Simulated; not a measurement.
Structure data:

Space group Fm-3m (No. 225). a = 4.150 Å, b = 4.150 Å, c = 4.150 Å, α = 90.00°, β = 90.00°, γ = 90.00°
```csv
atom,site,symmetry,x,y,z
N,4b,m-3m,0.5000,0.0000,0.0000
W,4a,m-3m,0.0000,0.0000,0.0000
```

> What does this file describe?

The structure is one of WN. The structure has Fm-3m (No. 225) symmetry and a face-centred cubic lattice. The structure is of the kind named rock salt (NaCl type). It has 8 atoms to the cell (4 W, 4 N).

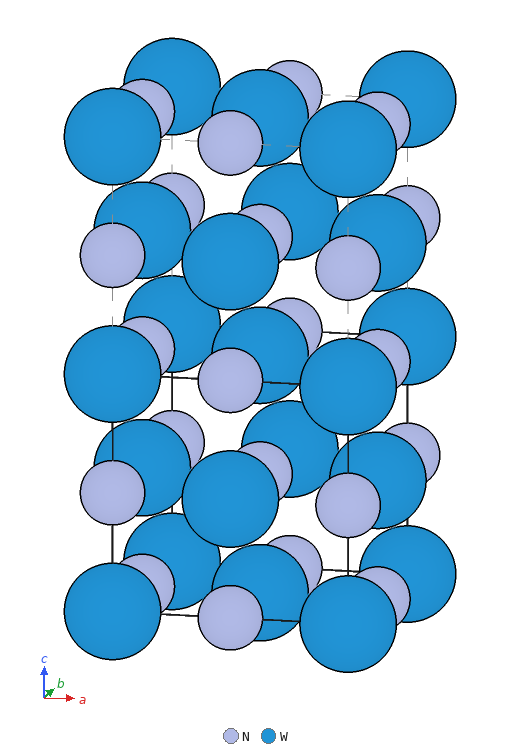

Structure drawing (spheres-only), viewed slightly off an axis. The structure is repeated 1×1×2 times; solid lines mark one conventional unit cell.

What is drawn is a structure as deposited in the Crystallography Open Database, scaled to 101.4 % of the listed volume; it hasn't been relaxed. A calculation with the program used it as input.

At this level of theory the cell isn't at rest (compressed, at 57 GPa), so its distances can differ from those at equilibrium, the more so the softer the solid.

Run time: the run behind this (8 atoms in its input) needed 60 s on one thread (processor not recorded). The program was a development build.
